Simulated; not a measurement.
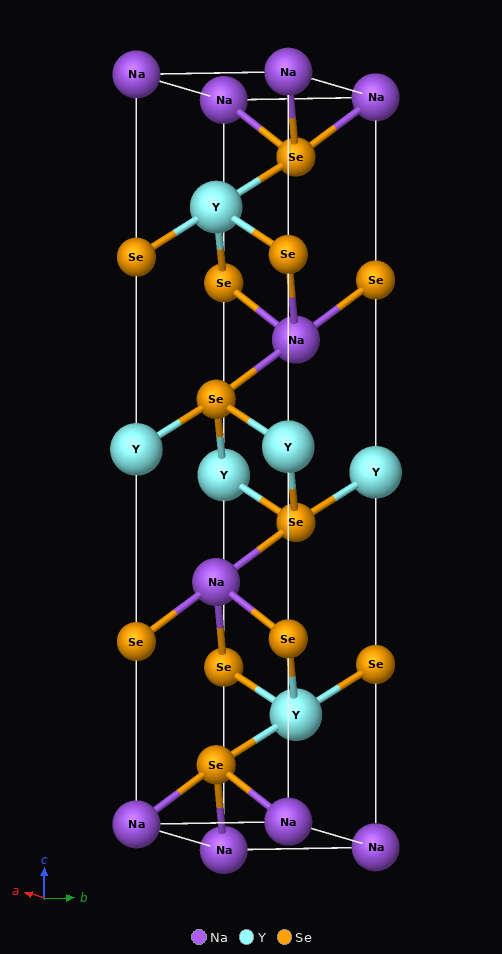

Structure drawing (ball-and-stick), viewed from a general direction. One conventional unit cell is framed, with atoms on its boundary repeated.

Cell parameters: a = 4.13 Å, b = 4.13 Å, c = 20.77 Å, α = 90.00°, β = 90.00°, γ = 120.00°.

A stick is drawn for Na–Se up to 3.72 Å, Se–Y up to 3.62 Å (cut-off distances).

What is the chemical formula?

NaYSe₂. The cell holds 3 Na, 3 Y, 6 Se, counting shared atoms by their share.

To which lattice type does it belong?

Rhombohedral (trigonal R) lattice; the crystal system is trigonal.

Give the space group.

R-3m (No. 166), with Na on 3a, Y on 3b and Se on 6c.

Its origin is a structure listed in the Materials Project. Earlier steps of the study may have refined or changed the cell and positions. An electronic-structure calculation with the program was run on it.

Run time: the run behind this (4 atoms in its input) took 2.3 min of wall time on 2 threads of Intel Xeon 6975P-C (Granite Rapids), with a peak memory of 0.85 GiB. The host was shared, and the program was a development build.
